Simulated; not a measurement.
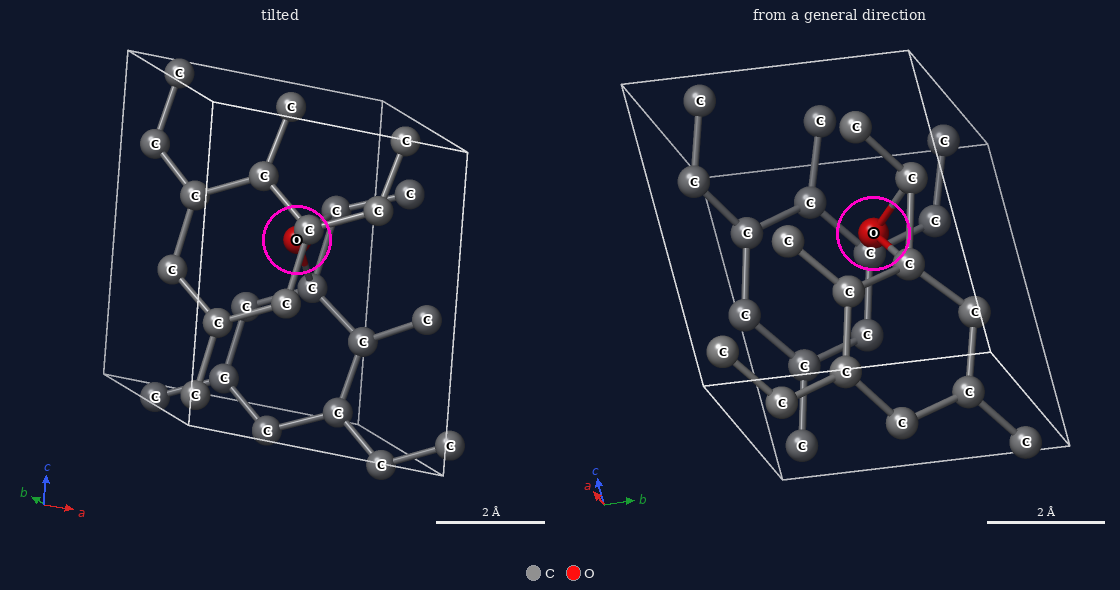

The image is a ball-and-stick drawing of a crystal, viewed slightly off an axis and from a general direction. The outline marks the supercell. The host is C, in a cell of 18 sites, and the cell is neutral. A ring marks the defect's site.

**Identify the point defect.**

An interstitial oxygen atom. It is bonded to two C in a bent arrangement at about 1.4 Å.

The atoms were relaxed in the host's cell with DFT PBE+D3(BJ), scalar-relativistic, plane waves, PAW.

A run of the PBE+D3(BJ) relaxation behind this (19 atoms in its input) took 2 min (wall time) on 4 threads of AMD EPYC 7R43 (Zen 3), with a peak memory of 0.67 GiB. The machine was shared with other jobs. The program was a development build.
